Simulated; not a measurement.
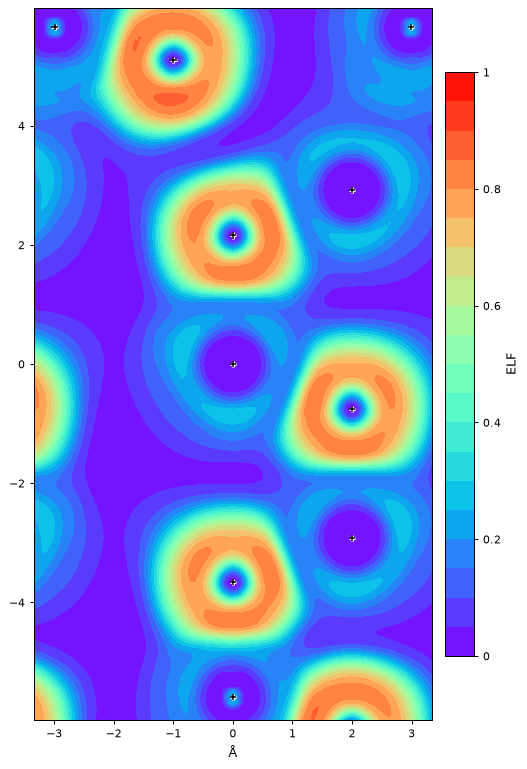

The ELF on a plane through atoms (crosses mark nuclei in the plane).

Theory: DFT r2SCAN, scalar-relativistic, plane waves, PAW.

Candidates:
A. In₃GaN₄, a = 5.98 Å, b = 3.46 Å, c = 11.64 Å, α = 90.00°, β = 104.90°, γ = 90.00°. Space group Cm; a cell that goes back to a database of computed crystals (as listed there, or changed since), not necessarily the ambient phase; not relaxed (largest force 0.7 eV/Å).
B. AlP, a = 5.48 Å, b = 5.48 Å, c = 5.48 Å, α = 90.00°, β = 90.00°, γ = 90.00°. Space group F-43m.

**Which system is this?**

Candidate A: In₃GaN₄ on the (010) plane of the conventional cell, which holds In, Ga and N. Ga–N (1.93 Å): the ELF peaks at about 0.85 in the valence shell of N, 0.7 Å from its nucleus, and is about 0.50 at the midpoint. In–N (2.16 Å): the ELF peaks at about 0.85 in the valence shell of N, 0.6 Å from its nucleus, and is about 0.25 at the midpoint; no localised pair shows between them.

Timing: of two timed runs behind this (inputs of 2 to 8 atoms), the shorter took 7.1 s of wall time and the longer 60 s, on 2 threads of Intel Xeon 6975P-C (Granite Rapids) or Intel Xeon Platinum 8259CL (Skylake/Cascade Lake). The hosts were shared, and the program was a development build.
